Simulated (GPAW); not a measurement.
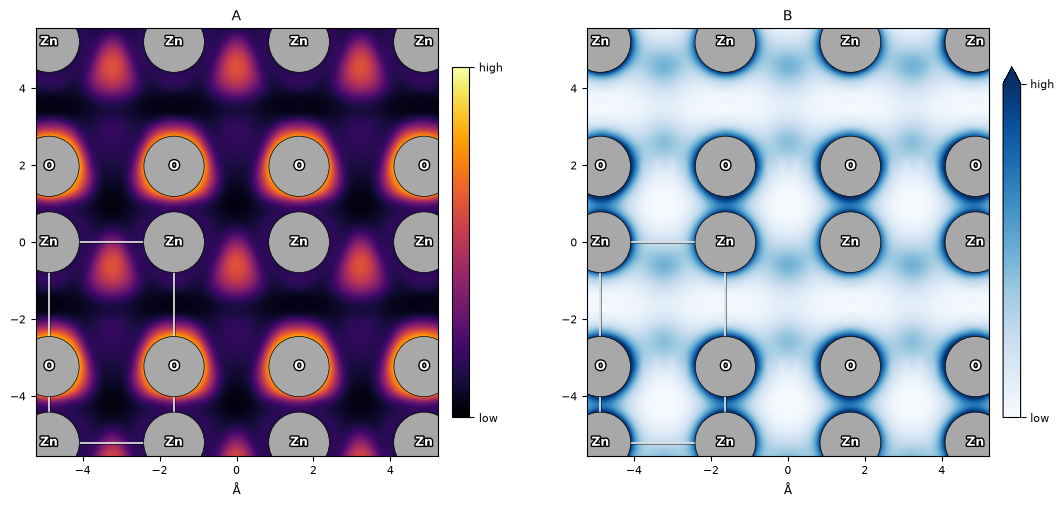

ZnO: 2 fields on the (010) plane of the conventional cell, with unlabelled colour scales. Grey discs cover the atomic cores.

Space group P6₃mc; computed pressure about 4 GPa in this cell.

Theory: GPAW 26.7.0, Kohn-Sham DFT of a periodic cell, PBE, GPAW PAW data sets (gpaw-data 1.2.1).

Question: Which field does each panel show? The fields are: electron localisation function and valence pseudo-density.

Answer: Panel A: electron localisation function. Panel B: valence pseudo-density. From the grid: Zn–O (1.97 Å): ρ is about 0.6 e/Å³ halfway; the ELF peaks at about 0.90 in the valence shell of O, 0.6 Å from its nucleus, and is about 0.30 at the midpoint; no shared electron pair shows on this line.

The GPAW run behind this (4 atoms in its input) took 11 s of wall time on one thread of Intel Xeon at 2.8 GHz (Skylake/Cascade Lake). The host was shared with other jobs, which can slow a run.
